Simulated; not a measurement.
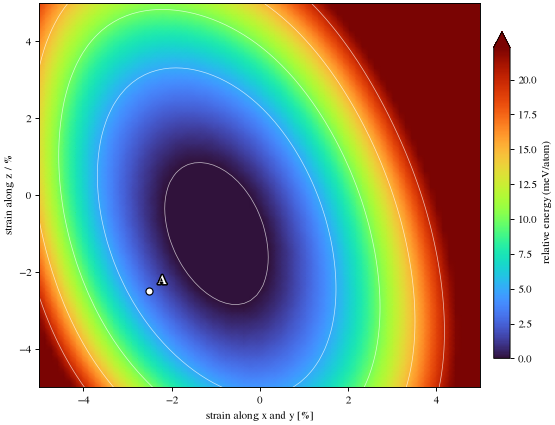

Li2Se (Fm-3m, No. 225; 3 atoms in the cell). 
- The cell is strained homogeneously, by one strain along x and y and another along z, with fractional coordinates fixed (x, y and z along the cube axes).
- Coordinates scanned: (1) strain along x and y; (2) strain along z.
- The scan uses a 5 × 5 grid.
- Energies are in meV/atom, from the lowest grid point.
- The reference cell is the one listed in the database, not relaxed at this level.
- Theory: DFT PBEsol, scalar-relativistic, plane waves, PAW. Settings: cutoff 420 eV, k-mesh 8×8×8, gaussian smearing 0.05 eV, no spin polarisation.

Drawn: a smooth colour map with a few white contour lines, one colour for all values above the top of the scale, the point A. Between grid points the surface is interpolated.

Is A at rest? If not, where is it pushed?

A, at strain along x and y = −2.5 %, strain along z = −2.5 %, is not a stationary point. The computed force is 3.8 meV/atom for each 1 % towards larger values of strain along x and y and 1.9 meV/atom for each 1 % towards larger values of strain along z.
